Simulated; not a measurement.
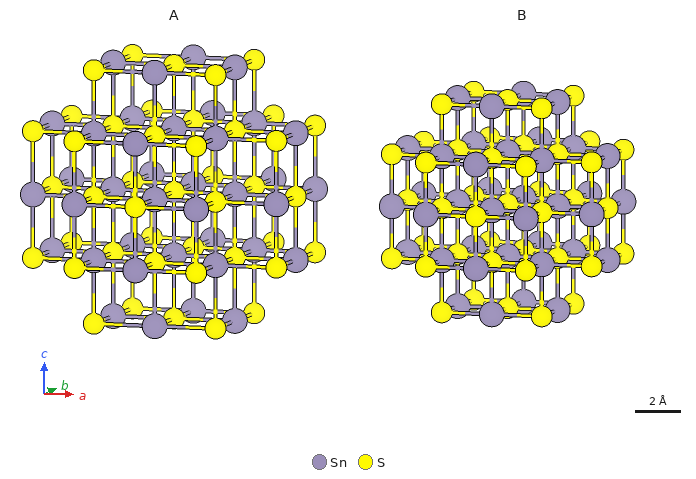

Two geometries of solid SnS (a generated structure, set up in Fm-3m) (coarse preliminary run), drawn at one scale. One is the start of a relaxation, the other its converged end. The picture is a ball-and-stick view of the conventional cell (4 times the calculation's cell), seen slightly off an axis. Lengths and directions refer to the drawn axes.

Computed with an electronic-structure code, DFT PBEsol, scalar-relativistic, plane waves, PAW. Set-up: plane-wave cutoff 420 eV; k-point mesh 8 × 8 × 8; occupations gaussian; smearing width 0.1 eV; no spin polarisation; cell and atoms relaxed; force threshold 0.05 eV/Å; at most 60 steps.

### Which of the two is the end point?

Structure A is the relaxed one. Case: Zr → Sn on all its sites, cell and atoms relaxed. After 7 accepted moves (9 points after the start) the energy has fallen by 4.810 eV per cell of the calculation. All forces vanish by symmetry, so only the cell relaxes. The pressure goes from 120.57 to 0.03 GPa. The SCF was repeated twice at an unchanged geometry on a basis and grid sized afresh for the cell, which shifted the energy by 77.7 meV per cell of the calculation at most. The atoms keep their places relative to the cell (all moves are under 0.005 Å). Cell: a = b = c 4.710 → 5.738 Å (+21.8 %). Volume +80.8 %. Some distances before and after: S–Sn 2.355 → 2.869 Å. The space group stays Fm-3m (No. 225). The run took 11 s on 1 thread of Oxide Virtual Turin-like Processor (Zen 5) (shared host), peak memory 0.37 GiB.
